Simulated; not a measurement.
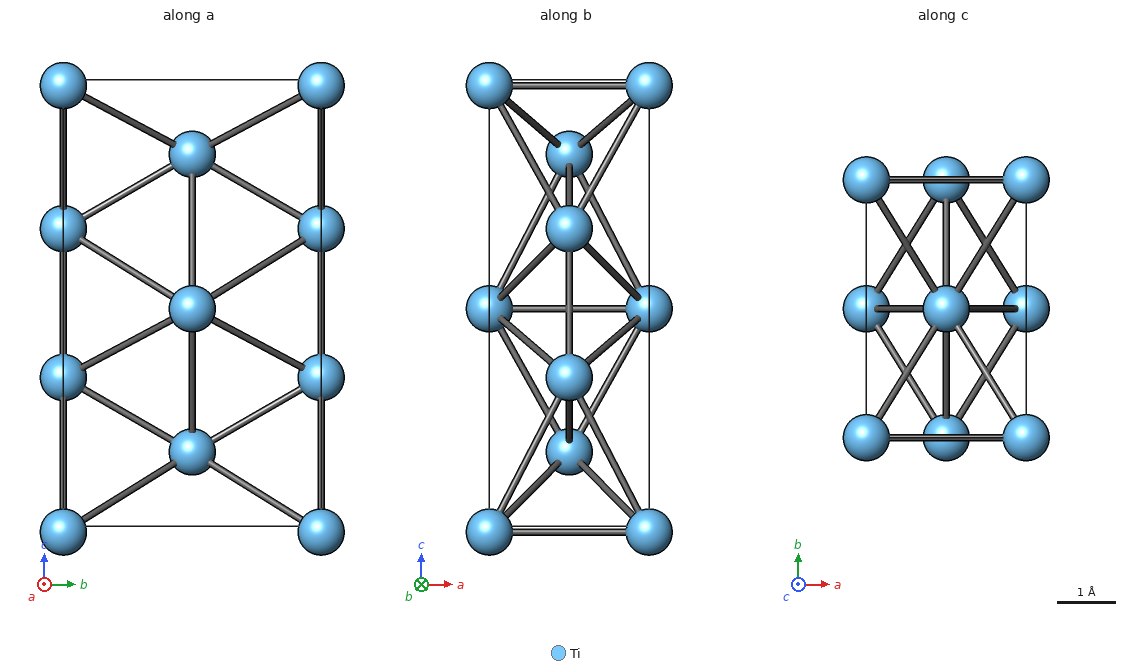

Structure drawing (ball-and-stick), viewed along the a axis, along the b axis and along the c axis. Lines trace the edges of the conventional unit cell.

Size of the cell: a = 2.80 Å, b = 4.52 Å, c = 7.82 Å, α = 90.00°, β = 90.00°, γ = 90.00°.

The composition is Ti.

Lattice type?

Base-centred orthorhombic.

Which space group does it belong to?

Amm2 (No. 38), with Ti on 2a, Ti on 2b and Ti on 2b.

The initial geometry was a structure listed in the Materials Project. The cell was then strained or its atoms displaced on purpose. The program was used for an electronic-structure calculation on it.

The PBEsol single point behind this (3 atoms in its input) took 30 s on 2 threads of AMD EPYC (Zen 3), with a peak memory of 0.72 GiB. The host was shared, so the time is rough. The program was a development build.
